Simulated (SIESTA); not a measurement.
## KMgF3: 7 runs along one coordinate

System: KMgF3 (Pm-3m, 5 atoms in the cell).
Method: Kohn-Sham DFT of a periodic cell, PBE, PseudoDojo 0.4 standard, converted to PSML, no spin polarisation (SIESTA 5.4.2).

The 7 runs differ only in the geometry, by an even scaling of the cell at fixed fractional positions. The structure derives from an entry of the Crystallography Open Database.

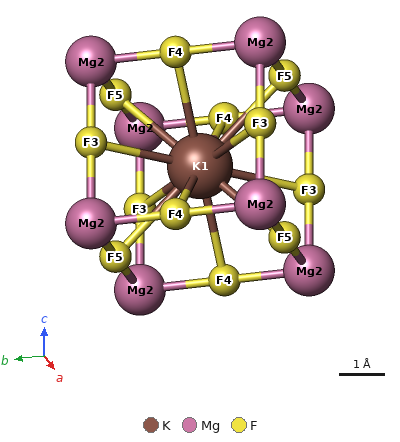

Figure 1. The structure of run 4 (ball-and-stick view of the cell of the calculation, seen at an oblique angle; atoms are numbered from 1 in the order of the input). An atom can appear more than once, as a periodic image.

## Input of run 4
```
SystemName                      KMgF3
SystemLabel                     KMgF3
NumberOfSpecies                 3
NumberOfAtoms                   5
%block ChemicalSpeciesLabel
  1  19 K
  2  12 Mg
  3   9 F
%endblock ChemicalSpeciesLabel

LatticeConstant                 1.0 Ang
%block LatticeVectors
     3.9859000000     0.0000000000     0.0000000000
     0.0000000000     3.9859000000     0.0000000000
     0.0000000000     0.0000000000     3.9859000000
%endblock LatticeVectors
AtomicCoordinatesFormat         Fractional
%block AtomicCoordinatesAndAtomicSpecies
     0.5000000000     0.5000000000     0.5000000000  1  K
     0.0000000000     0.0000000000     0.0000000000  2  Mg
     0.0000000000     0.0000000000     0.5000000000  3  F
     0.0000000000     0.5000000000     0.0000000000  3  F
     0.5000000000     0.0000000000     0.0000000000  3  F
%endblock AtomicCoordinatesAndAtomicSpecies

%block kgrid.MonkhorstPack
    7   0   0  0.0
    0   7   0  0.0
    0   0   7  0.0
%endblock kgrid.MonkhorstPack
XC.Functional                   GGA
XC.Authors                      PBE
PAO.BasisSize                   DZP
PAO.EnergyShift                 0.003 Ry
Mesh.Cutoff                     800 Ry
OccupationFunction              FD
ElectronicTemperature           0.05 eV
MaxSCFIterations                120
SCF.MustConverge                false
SCF.Mixer.Method                Pulay
SCF.Mixer.Weight                0.25
SCF.Mixer.History               8
SCF.DM.Tolerance                5.0e-05
SCF.H.Tolerance                 1.0e-03 eV
WriteForces                     true
Charge.Mulliken                 end
Charge.Hirshfeld                end
Charge.Voronoi                  end
SaveRho                         true
SaveElectrostaticPotential      true
%block PAO.Basis
  K 5
  n=3 0 2
    3.889 0.000
  n=4 0 2
    9.500 0.000
  n=3 1 2
    4.612 0.000
  n=4 1 1
    9.500
  n=3 2 1
    7.000
  Mg 4
  n=2 0 2
    2.604 0.000
  n=3 0 2
    8.245 0.000
  n=2 1 2
    2.943 0.000
  n=3 1 1
    8.245
%endblock PAO.Basis
```

Command:
```bash
siesta KMgF3.fdf > KMgF3.out 2>&1
```

Lattice vectors (Å) and fractional positions of run 4:
```
   3.985900    0.000000    0.000000
   0.000000    3.985900    0.000000
   0.000000    0.000000    3.985900
K   0.500000  0.500000  0.500000
Mg  0.000000  0.000000  0.000000
F   0.000000  0.000000  0.500000
F   0.000000  0.500000  0.000000
F   0.500000  0.000000  0.000000
```

Run 2 has the same physical settings and fractional positions; its lattice vectors (Å) are:
```
   3.932030    0.000000    0.000000
   0.000000    3.932030    0.000000
   0.000000    0.000000    3.932030
```

## Results, with one run withheld

| run | volume per atom (Å³) | free energy per atom, from the lowest run given (meV) | pressure (GPa) | gap on the mesh (eV) |
| --- | --- | --- | --- | --- |
| 1 | 11.905 | 46.41 | 10.99 | 7.76 |
| 2 | 12.159 | ? | ? | ? |
| 3 | 12.412 | 19.11 | 6.48 | 7.43 |
| 4 | 12.665 | 10.37 | 4.61 | 7.27 |
| 5 | 12.918 | 4.44 | 2.94 | 7.12 |
| 6 | 13.172 | 1.04 | 1.37 | 6.98 |
| 7 | 13.425 | 0.00 | −0.01 | 6.84 |

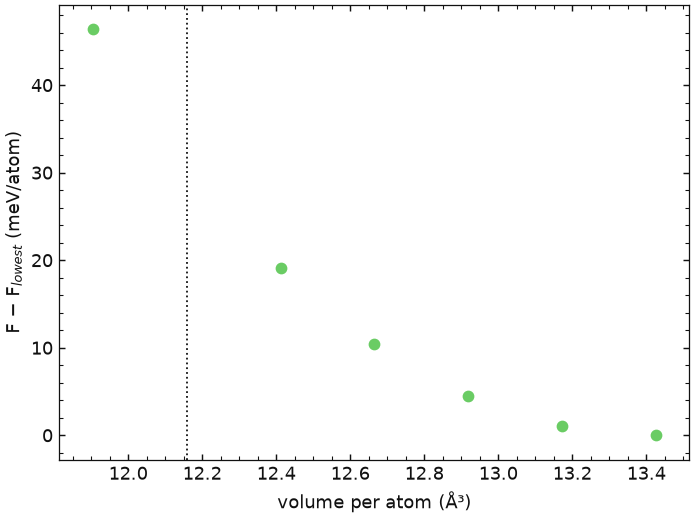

Figure 2. Free energy per atom of the runs given; the dotted line marks run 2.

Fit the runs given and predict run 2.

A cubic polynomial in V^(−2/3) (the Birch–Murnaghan form), fitted to the 6 runs given, misses them by at most 0.01 meV per atom. With x = V^(−2/3) − 0.18339 Å⁻², it reads F = 8.4993 + 2693.6 x + 2.1436e+05 x² + 1.6671e+05 x³ (meV per atom). At run 2 it gives 31.00 meV per atom, and the run itself gives 30.96. The slope of the fit gives a pressure −dF/dV of 8.58 GPa there, and the run prints 8.57 GPa. The fit has its minimum at 13.422 Å³ per atom, where V d²F/dV² gives 70.3 GPa: the bulk modulus at this level, since symmetry fixes the shape and the positions. The gap on the mesh goes, without turning, from 7.76 eV in run 1 to 6.84 eV in run 7; run 2 has 7.59 eV. These are gaps of this functional on this mesh, which can miss the band edges; they aren't the measured gap.

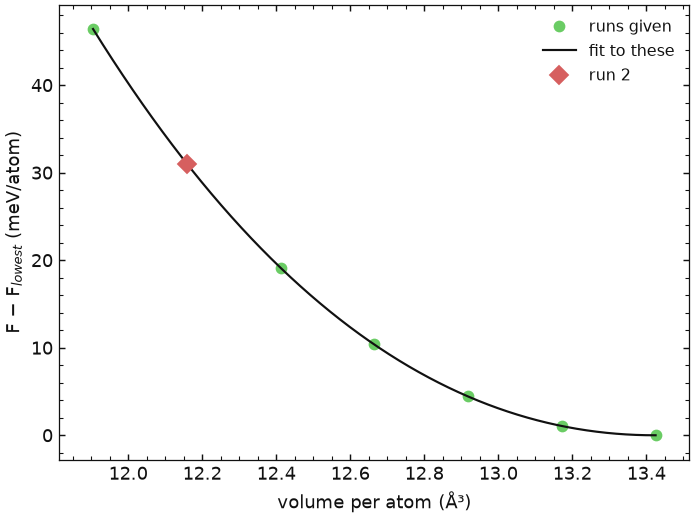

Figure 3. The fit and the withheld run.

## Some lines of the output (run 2)
```
[...]
outcell: Cell volume (Ang**3)        :     60.7926
stepf: Fermi-Dirac step function
siesta: Etot    =     -4452.869599
siesta: FreeEng =     -4452.869599
        iscf     Eharris(eV)        E_KS(eV)     FreeEng(eV)     dDmax    Ef(eV) dHmax(eV)
siesta: E_KS(eV) =            -4454.9934
siesta: E_KS - E_eggbox =     -4454.9934
siesta: Etot    =     -4454.993407
siesta: FreeEng =     -4454.993407
siesta:         Fermi =      -5.919211
siesta: Cell volume =         60.792560 Ang**3
    Orbital volume contribution        =           3.744246 eV
```

Notes: Points of doubt noted for this run: mulliken charges mean little with such far-reaching orbitals. With a small basis of atomic orbitals these values can differ much from converged plane-wave results.

Time and hardware: 7 timed runs behind this (PBE single point; inputs of 5 atoms) took 75 to 87 s of wall time each (median 82 s), on one thread of Arm Neoverse V1. The hosts were shared with other jobs.
